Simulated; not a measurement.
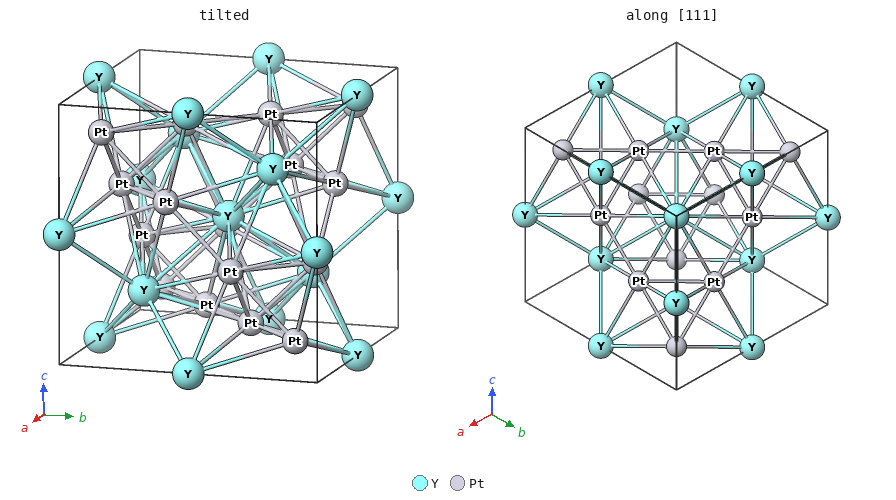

Structure drawing (ball-and-stick), viewed slightly off an axis and along [111]. One drawn cell (a repeat of the simulation cell) is framed, with atoms on its boundary repeated.

Write a short crystallographic description.

- Chemical formula YPt2.
- Strictly the space group is P-1 (No. 2, within 0.01 Å). It is a distorted form of a face-centred cubic structure, space group Fd-3m (No. 227) within 0.25 Å: cubic Laves phase (C15, MgCu₂ type).
- One cell contains 8 Y, 16 Pt, 24 atoms in all.
- Each Y atom is coordinated by twelve Pt and four Y. The Pt atoms are each bonded to six Y and six Pt.
- The bonds build a three-dimensional framework.

The structure was taken from a structure as deposited in the Crystallography Open Database. The cell was then strained or its atoms displaced on purpose. It was set up as input for a calculation with the program.

Timing: the r2SCAN relaxation behind this (6 atoms in its input) was stopped at its time limit after 10 min of wall time on one thread of Arm Neoverse V1, with a peak memory of 1.6 GiB. The host was shared, so the time is rough. The program was a development build.
